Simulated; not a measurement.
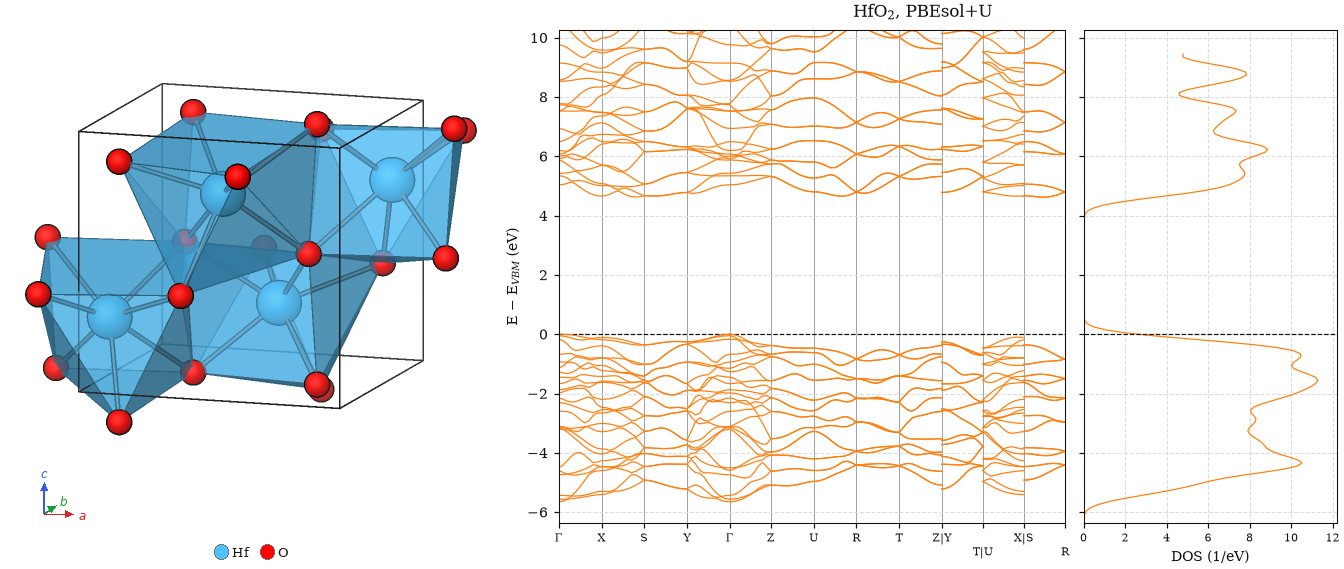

Band structure and density of states, beside the structure. Energies are counted from the top of the valence band. The DOS curve is built from the levels of the k mesh with Gaussians 0.55 eV wide, which also blur the band edges; ripples of that width can come from the mesh.

Structure: HfO₂, space group Pca2_1 (No. 29), 12 atoms in the cell; a = 5.22 Å, b = 5.00 Å, c = 5.03 Å, α = 90.00°, β = 90.00°, γ = 90.00°.

Level of theory: PBEsol, Hf d U = 1 eV, built-in PAW, no spin polarisation, no spin-orbit coupling, 5×6×5 k mesh, 420 eV cutoff.

Q: Metal, semiconductor or insulator, and what is the gap?

A: The material is gapped. The gap along this path is 4.62 eV and indirect, from the valence-band top at Γ to the conduction-band bottom between S and R; the smallest direct gap is 4.76 eV, between U and X. Points of the k mesh off the path narrow it to 4.54 eV. At X the lowest conduction band lies only 0.04 eV higher.

Q: How much do the top valence band and the lowest conduction band disperse along the path?

A: The top valence band spans 0.8 eV and the lowest conduction band 0.7 eV.

Q: What are the direct gaps at X, U and Y?

A: The direct gaps are 4.77 eV at X, 5.27 eV at U and 5.04 eV at Y.

Q: How many bands meet at the valence-band top?

A: The top valence level at Γ is a single band, not degenerate (spin aside). The next level lies only 0.05 eV lower.

Spin-orbit coupling is left out, which matters for Hf. The PAW data sets were made with another functional. The cell is at 3 GPa in this functional. The usual form of HfO2 is monoclinic. In reduced coordinates of the cell that was run, X is (0, 0.5, 0), S is (0, 0.5, 0.5), Y is (0, 0, 0.5), Z is (0.5, 0, 0), U is (0.5, 0.5, 0), R is (0.5, 0.5, 0.5) and T is (0.5, 0, 0.5).

Run time: the PBEsol+U band structure behind this (12 atoms in its input) took 2.1 min (wall time) on 2 threads of Arm Neoverse V1, with a peak memory of 1.7 GiB. Command: `dft run input.yaml --threads 2 --pin off --max-ram 5120MiB --backend cpu --events-out ev --progress --plain --runs-dir out`. The host was shared, so the time is rough. The program was a development build.
